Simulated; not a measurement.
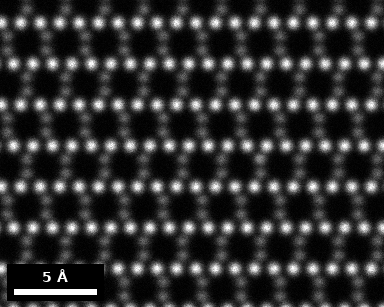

Dark-field STEM-like image of TiO2 (Pbcn, No. 60) along [210]. The image is simulated as a sum over atoms of Z^1.6, blurred by a 0.59 Å probe (no channelling). Shot noise was added.

The sample is 2 repeats (21.1 Å) thick. One point defect was put into the perfect crystal, without relaxing the atoms around it. Brightness is counted from the darkest point of the image. Host structure: a calculation's starting geometry.

> Where is the defect (in Å from the left and the top edge), and what does its contrast suggest?

At about 16 Å from the left and 10 Å from the top. The column is brighter, which points to a heavier atom. The column holds 4 atoms (O) through the sample, and one O atom is replaced by S, so its peak rises to about 150 % of that of its equals.

Run time: the run behind this (12 atoms in its input) took 18 s of wall time on 4 threads of Arm Neoverse V1, with a peak memory of 0.83 GiB. The host was shared, and the program was a development build.
